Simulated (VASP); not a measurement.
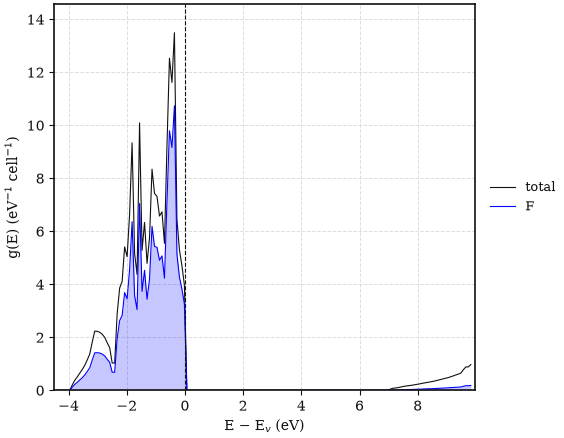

Density of states. Energies are counted from the top of the valence band. The partial curves are projected inside the PAW spheres; the rest of the total lies in parts that aren't drawn and between the spheres.

The material is cubic perovskite-type KMgF$_{3}$, space group Pm-3m (No. 221), 5 atoms in the cell; cubic a = 4.000 Å.

Method: LDA, VASP PAW LDA potentials, release 64 (K_sv, Mg, F), no spin polarisation, no spin-orbit coupling, 7×7×7 k mesh in the self-consistent step, 520 eV cutoff, Methfessel-Paxton smearing of 0.017 eV (VASP).

### Metal or insulator, going by the density of states?

There is a gap; over the k points computed it is 6.89 eV.

### Which states form the top of the valence band?

By projected weight, the top eV of the valence band is F almost alone (inside the spheres).

The density of states was taken on a 11×11×11 mesh with the tetrahedron method. LDA, GGA and most meta-GGA functionals understate gaps. The cell was derived from a database entry in an earlier step, so it needn't be the measured one.

Time and hardware: the VASP run behind this (5 atoms in its input) took 43 s on one MPI rank of AMD EPYC 7R13 (Zen 3). Launch command: `mpirun -np 1 vasp_std > vasp.out`. The host was shared with other jobs, which can slow a run.
